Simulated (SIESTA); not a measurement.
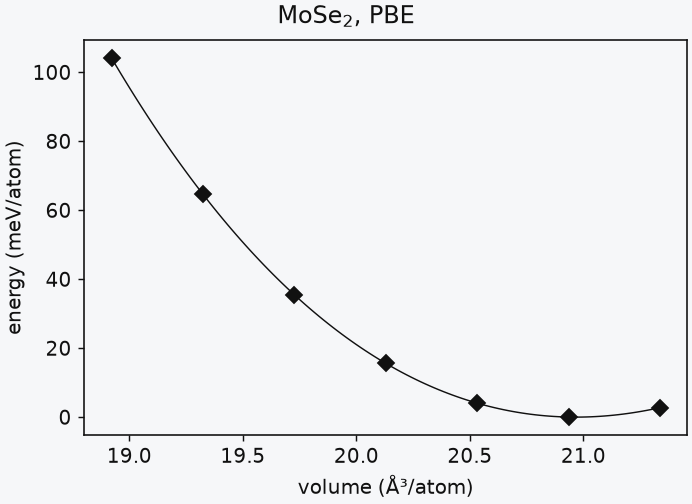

Computed with SIESTA 5.4.2: DFT in numerical atomic orbitals with pseudopotentials, no spin polarisation; energies at scaled volumes of the given cell, shape and fractions fixed, counted from the fit's minimum, third-order Birch-Murnaghan fit. Level: PBE.

k mesh 9×9×2; occupations Fermi–Dirac; smearing width 0.05 eV; potentials PseudoDojo 0.4 standard NC; program settings basis TZ, mesh cutoff 800 Ry.

Cell as given: a = 3.288 Å, b = 3.288 Å, c = 12.900 Å, α = 90.00°, β = 90.00°, γ = 120.00°; 6 atoms.

Energy against volume for MoSe₂, space group P6_3/mmc (No. 194).

A third-order Birch–Murnaghan fit gives V0 = 20.97 Å³/atom, B0 = 139 GPa and B′ = 4.5. The energy is 104 meV/atom at volume 18.92 Å³/atom and 3 meV/atom at 21.34 Å³/atom; the lowest computed point is at volume 20.93 Å³/atom (0 meV/atom), in a single well.

Limits of the calculation: basis without polarisation orbitals; shape and atomic fractions are frozen while scaling, which makes layered, chain and framework solids too stiff.

Input of the run:
```
from ase import Atoms
from ase.calculators.siesta import Siesta
from ase.units import Ry, GPa
from ase.eos import EquationOfState

atoms = Atoms(
    ['Mo', 'Mo', 'Se', 'Se', 'Se', 'Se'],
    cell=[
        [3.288, 0.0, 0.0],
        [-1.644, 2.8474915276, 0.0],
        [0.0, 0.0, 12.9],
    ],
    scaled_positions=[
        [0.6666666667, 0.3333333333, 0.75],
        [0.3333333333, 0.6666666667, 0.25],
        [0.6666666667, 0.3333333333, 0.375],
        [0.3333333333, 0.6666666667, 0.875],
        [0.6666666667, 0.3333333333, 0.125],
        [0.3333333333, 0.6666666667, 0.625],
    ],
    pbc=True,
)

fdf = {
    'SCFMustConverge': False,
    'OccupationFunction': 'FD',
    'ElectronicTemperature': '0.05 eV',
    'MaxSCFIterations': '120',
    'SCF.Mixer.Method': 'Pulay',
    'SCF.Mixer.Weight': '0.25',
    'SCF.Mixer.History': '8',
    'SCF.DM.Tolerance': '5.0e-05',
    'SCF.H.Tolerance': '1.0e-03 eV',
    'WriteForces': 'true',
    'Charge.Mulliken': 'end',
}
calc = Siesta(
    label="MoSe2",
    command="siesta < PREFIX.fdf > PREFIX.out",
    pseudo_path="pseudos",
    pseudo_qualifier="",
    xc=('GGA', 'PBE'),
    basis_set="TZ",
    mesh_cutoff=800 * Ry,
    energy_shift=0.01 * Ry,
    kpts=[9, 9, 2],
    spin="non-polarized",
    fdf_arguments=fdf,
)
atoms.calc = calc

cell0 = atoms.cell.copy()
volumes, energies = [], []
for x in [0.94, 0.96, 0.98, 1.0, 1.02, 1.04, 1.06]:
    atoms.set_cell(cell0 * x ** (1 / 3), scale_atoms=True)
    volumes.append(atoms.get_volume() / len(atoms))
    energies.append(atoms.get_potential_energy(force_consistent=True) / len(atoms))
    print(f"V = {volumes[-1]:.5f} A^3/atom   F = {energies[-1]:.6f} eV/atom", flush=True)
v0, e0, b0 = EquationOfState(volumes, energies, eos="birchmurnaghan").fit()
print(f"v0 = {v0:.4f} A^3/atom, e0 = {e0:.5f} eV/atom, B0 = {b0 / GPa:.1f} GPa")
```

Run as:
```bash
python run.py
```

Time and hardware: the PBE equation of state behind this (6 atoms in its input) needed 4.6 min of wall time on one thread of Arm Neoverse V2. The host was shared, so the time is rough.
